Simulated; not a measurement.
**Two runs on SnSe**

System: SnSe (P4mm, 4 atoms in the cell).
Method of run 1: DFT LDA, scalar-relativistic, plane waves, PAW, no spin polarisation.

The structure derives from a Materials Project entry. Text and figures count atoms from 1; the logs count them from 0 in places.

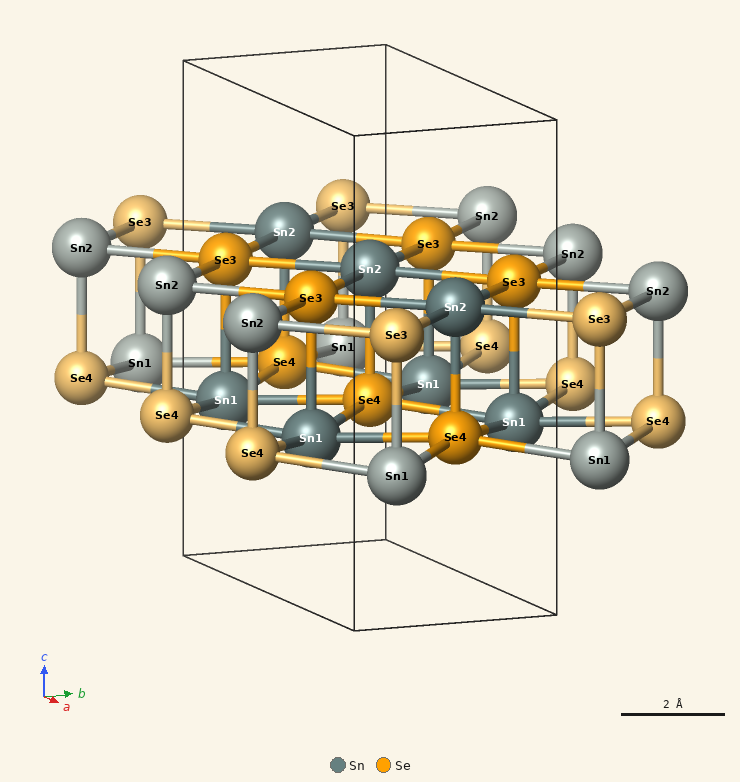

The input geometry (ball-and-stick view of the 2 × 1 repeat of the cell, with the vacuum cut short, seen slightly off an axis; neighbours outside the cell are drawn fainter; atoms are numbered from 1 in the order of the input).

**Input, run 1**
```yaml
crystal:
  lattice:
    - [4.2853274191, 0.0, 0.0]
    - [0.0, 4.2853274191, 0.0]
    - [0.0, 0.0, 10.99069213]
  atoms:
    - { symbol: Sn, position: [0.5, 0.0, 0.3631305019] }
    - { symbol: Sn, position: [0.0, 0.5, 0.6186722819] }
    - { symbol: Se, position: [0.5, 0.0, 0.61603949] }
    - { symbol: Se, position: [0.0, 0.5, 0.38396051] }
basis:
  ecutwfc: 420
kpoints:
  mp_grid: { grid: [6, 6, 4] }
hamiltonian:
  xc: lda
scf:
  occupations: { method: gaussian, width: 0.05 }
output:
  forces: true
  stress: true
  eigenvalues: true
```

Launched with:
```bash
dft run input.yaml --threads 1 --pin off --max-ram 2560MiB --backend cpu --events-out ev --progress --plain --runs-dir out
```

Hardware: 1 thread of AMD EPYC (Zen 3), 189 GiB of memory available, shared host.

**Output, shortened to warnings, some set-up lines, iterations and results (run 1)**
```
Basis set: ecut = 420 eV, 3933 PW (Γ)
Symmetry: 8 space group operations
k-points: 30 of 144 (time reversal used)
Initial density: superposition of atomic densities (neutral atoms: chi_scale 0, normalization atom), corrected by the library's trained network
[...]
SCF iter   1: F=—  HF=-22526.682135 eV  |F-HF|=—  |Δ(HF+E_count)|=         —  Δρ=4.06e-3  dr2=4.91e-2  ethr=1.77e-3  ⟨swp⟩=7.2  Hψ=4565  notcnv=0
SCF iter   2: F=—  HF=-22526.669156 eV  |F-HF|=—  |Δ(HF+E_count)|=   1.30e-2  Δρ=2.04e-3  dr2=1.37e-2  ethr=8.19e-5  ⟨swp⟩=2.1  Hψ=1571  notcnv=0  defer=48
SCF iter   3: F=—  HF=-22526.667869 eV  |F-HF|=—  |Δ(HF+E_count)|=   1.29e-3  Δρ=1.05e-3  dr2=9.44e-3  ethr=2.29e-5  ⟨swp⟩=2.6  Hψ=1668  notcnv=0  defer=18
SCF iter   4: F=—  HF=-22526.666376 eV  |F-HF|=—  |Δ(HF+E_count)|=   1.49e-3  Δρ=2.62e-4  dr2=1.88e-4  ethr=1.57e-5  ⟨swp⟩=2.0  Hψ=1206  notcnv=0  defer=18
SCF iter   5: F=—  HF=-22526.666348 eV  |F-HF|=—  |Δ(HF+E_count)|=   2.77e-5  Δρ=7.39e-5  dr2=1.39e-5  ethr=3.13e-7  ⟨swp⟩=2.0  Hψ=1626  notcnv=0  defer=18
SCF iter   6: F=—  HF=-22526.666309 eV  |F-HF|=—  |Δ(HF+E_count)|=   3.86e-5  Δρ=2.58e-5  dr2=1.33e-6  ethr=2.31e-8  ⟨swp⟩=2.0  Hψ=1950  notcnv=0  defer=18
SCF iter   7: F=—  HF=-22526.666310 eV  |F-HF|=—  |Δ(HF+E_count)|=   5.98e-7  Δρ=9.76e-6  dr2=2.12e-7  ethr=2.21e-9  ⟨swp⟩=2.0  Hψ=1932  notcnv=0  defer=18
SCF iter   8: F=-22526.666310 eV  HF=-22526.666310 eV  |F-HF|=2.23e-9  |Δ(HF+E_count)|=   4.87e-8  Δρ=2.13e-6  dr2=8.94e-9  ethr=1.67e-10  ⟨swp⟩=8.8  Hψ=4642  notcnv=0
SCF 1 converged in 8 iterations: F = -22526.666310 eV  dr2 = 8.94e-9
SCF converged after 8 iterations
Free energy (F): -22526.666310 eV
Harris-Foulkes:  -22526.666310 eV  (|F-HF|=2.23e-9)
Internal energy: -22526.666310 eV  (E = F + TS)
E sigma→0 (E₀):  -22526.666310 eV
Fermi energy:    2.940058 eV
--- Per-component energies (eV) ---
  E_band       = -1329.359247
  E_kinetic    = 610.010843
  E_local      = -16467.302726  (includes V_loc(G=0)·N_el)
  E_nonlocal   = -1235.334525
  E_hartree    = 8214.983906
  E_xc         = -965.518750
  E_vxc        = -393.935119  (∫ρ·V_xc dr)
  E_paw        = -11637.192337  (= ΣΔE_a)
  E_vpaw       = -272.759783  (= ΣTr[D̂ρ^β])
  E_aug_tail   = -0.001202  (compensation charges beyond the density's cutoff)
  E_ewald      = -1051.596040
  E_core_change = 5.284521  (= ΣΔE_core)
  E_smearing   = -0.000000  (= −TS)
  E_closure    = 0.000000  (closes the sum)
  Σ components = -22526.666310   (vs F -22526.666310, Δ=0.00e0)
--- Forces (eV/Å), atoms counted from 1 ---
  atom   1  Sn     0.00000000     0.00000000     0.79927527
  atom   2  Sn    -0.00000000     0.00000000     0.53803838
  atom   3  Se     0.00000000     0.00000000    -0.60150223
  atom   4  Se     0.00000000     0.00000000    -0.73572716
  max |Σ_I F_I| component: 8.43e-5 eV/Å
--- Stress (GPa, compression-positive) ---
       -1.831473       0.000000       0.000000
        0.000000      -1.831473       0.000000
        0.000000       0.000000      -0.266630
  P = ⅓ Tr σ = -1.3099 GPa (-13.099 kbar)
```

The input of run 2 differs as follows (lines with − go, lines with + come):
```diff
-    - { symbol: Sn, position: [0.5, 0.0, 0.3631305019] }
-    - { symbol: Sn, position: [0.0, 0.5, 0.6186722819] }
+    - { symbol: Sn, position: [0.5, 0.0, 0.375641088] }
+    - { symbol: Sn, position: [0.0, 0.5, 0.631182868] }
```

What does this change do to the results?

With the same functional and potentials, run 2 lies 14.3 meV per atom lower. The gap on the mesh goes from 1.36 to 1.46 eV. The largest force goes from 0.799 to 0.476 eV/Å. The number of SCF iterations is the same.

**Output, shortened to warnings, some set-up lines, iterations and results (run 2)**
```
Basis set: ecut = 420 eV, 3933 PW (Γ)
Symmetry: 8 space group operations
k-points: 30 of 144 (time reversal used)
Initial density: superposition of atomic densities (neutral atoms: chi_scale 0, normalization atom), corrected by the library's trained network
[...]
SCF iter   1: F=—  HF=-22526.736317 eV  |F-HF|=—  |Δ(HF+E_count)|=         —  Δρ=3.98e-3  dr2=3.21e-2  ethr=1.77e-3  ⟨swp⟩=7.2  Hψ=4552  notcnv=0
SCF iter   2: F=—  HF=-22526.725052 eV  |F-HF|=—  |Δ(HF+E_count)|=   1.13e-2  Δρ=1.89e-3  dr2=6.36e-3  ethr=5.35e-5  ⟨swp⟩=2.1  Hψ=1623  notcnv=0  defer=48
SCF iter   3: F=—  HF=-22526.724928 eV  |F-HF|=—  |Δ(HF+E_count)|=   1.24e-4  Δρ=8.03e-4  dr2=9.12e-3  ethr=1.06e-5  ⟨swp⟩=2.0  Hψ=1764  notcnv=0  defer=48
SCF iter   4: F=—  HF=-22526.723487 eV  |F-HF|=—  |Δ(HF+E_count)|=   1.44e-3  Δρ=2.55e-4  dr2=2.40e-4  ethr=1.06e-5  ⟨swp⟩=2.0  Hψ=1210  notcnv=0  defer=48
SCF iter   5: F=—  HF=-22526.723442 eV  |F-HF|=—  |Δ(HF+E_count)|=   4.50e-5  Δρ=8.12e-5  dr2=1.74e-5  ethr=4.00e-7  ⟨swp⟩=2.0  Hψ=1632  notcnv=0  defer=48
SCF iter   6: F=—  HF=-22526.723403 eV  |F-HF|=—  |Δ(HF+E_count)|=   3.88e-5  Δρ=2.50e-5  dr2=1.22e-6  ethr=2.90e-8  ⟨swp⟩=2.0  Hψ=1964  notcnv=0  defer=48
SCF iter   7: F=—  HF=-22526.723404 eV  |F-HF|=—  |Δ(HF+E_count)|=   4.87e-7  Δρ=9.57e-6  dr2=1.89e-7  ethr=2.03e-9  ⟨swp⟩=2.5  Hψ=1856  notcnv=0  defer=48
SCF iter   8: F=-22526.723404 eV  HF=-22526.723404 eV  |F-HF|=9.79e-10  |Δ(HF+E_count)|=   4.33e-8  Δρ=2.42e-6  dr2=9.62e-9  ethr=1.67e-10  ⟨swp⟩=9.9  Hψ=4817  notcnv=0
SCF 1 converged in 8 iterations: F = -22526.723404 eV  dr2 = 9.62e-9
SCF converged after 8 iterations
Free energy (F): -22526.723404 eV
Harris-Foulkes:  -22526.723404 eV  (|F-HF|=9.79e-10)
Internal energy: -22526.723404 eV  (E = F + TS)
E sigma→0 (E₀):  -22526.723404 eV
Fermi energy:    2.914580 eV
--- Per-component energies (eV) ---
  E_band       = -1329.097775
  E_kinetic    = 609.930333
  E_local      = -16469.283322  (includes V_loc(G=0)·N_el)
  E_nonlocal   = -1235.348411
  E_hartree    = 8216.123915
  E_xc         = -965.511429
  E_vxc        = -393.925650  (∫ρ·V_xc dr)
  E_paw        = -11637.161584  (= ΣΔE_a)
  E_vpaw       = -272.713559  (= ΣTr[D̂ρ^β])
  E_aug_tail   = -0.001210  (compensation charges beyond the density's cutoff)
  E_ewald      = -1050.756217
  E_core_change = 5.284521  (= ΣΔE_core)
  E_smearing   = -0.000000  (= −TS)
  E_closure    = 0.000000  (closes the sum)
  Σ components = -22526.723404   (vs F -22526.723404, Δ=0.00e0)
--- Forces (eV/Å), atoms counted from 1 ---
  atom   1  Sn     0.00000000     0.00000000    -0.01907281
  atom   2  Sn    -0.00000000     0.00000000    -0.47591771
  atom   3  Se     0.00000000     0.00000000     0.22126469
  atom   4  Se     0.00000000     0.00000000     0.27370977
  max |Σ_I F_I| component: 1.61e-5 eV/Å
--- Stress (GPa, compression-positive) ---
       -1.798809       0.000000       0.000000
        0.000000      -1.798809       0.000000
        0.000000       0.000000      -0.579948
  P = ⅓ Tr σ = -1.3925 GPa (-13.925 kbar)
```

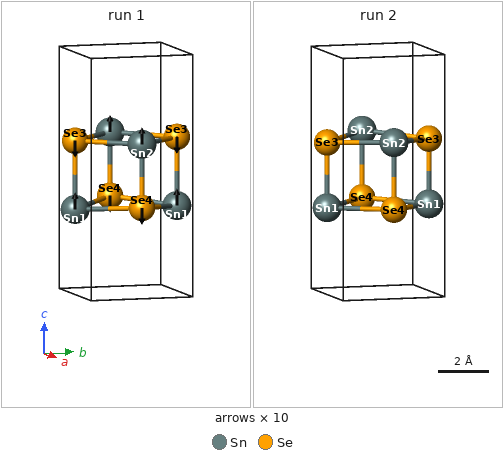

The two input geometries at one scale (ball-and-stick view of the cell of the calculation, with the vacuum cut short, seen slightly off an axis). The black arrows on the first give the shifts of the atoms relative to the cell, magnified 10 times. The largest moves, 0.069 Å, are those of Sn1, Sn2, Se3 and Se4. By element the largest moves are Sn 0.069 Å, Se 0.069 Å. The cell doesn't change. Among the contacts that change: Sn1–Se3 2.780 → 2.642 Å, Sn2–Se4 2.580 → 2.717 Å, Sn1–Se4 3.039 → 3.032 Å, Sn2–Se3 3.030 → 3.035 Å.

**The two runs side by side**

| quantity | run 1 | run 2 |
| --- | --- | --- |
| outcome | converged | converged |
| free energy per atom (eV) | −5631.6666 | −5631.6809 |
| gap on the mesh (eV) | 1.36 | 1.46 |
| pressure (GPa) | −1.31 | −1.39 |
| largest force (eV/Å) | 0.799 | 0.476 |
| SCF iterations | 8 | 8 |
| irreducible k-points | 30 | 30 |
| plane waves at Γ | 3933 | 3933 |
| wall time (shared host) | 23 s | 20 s |
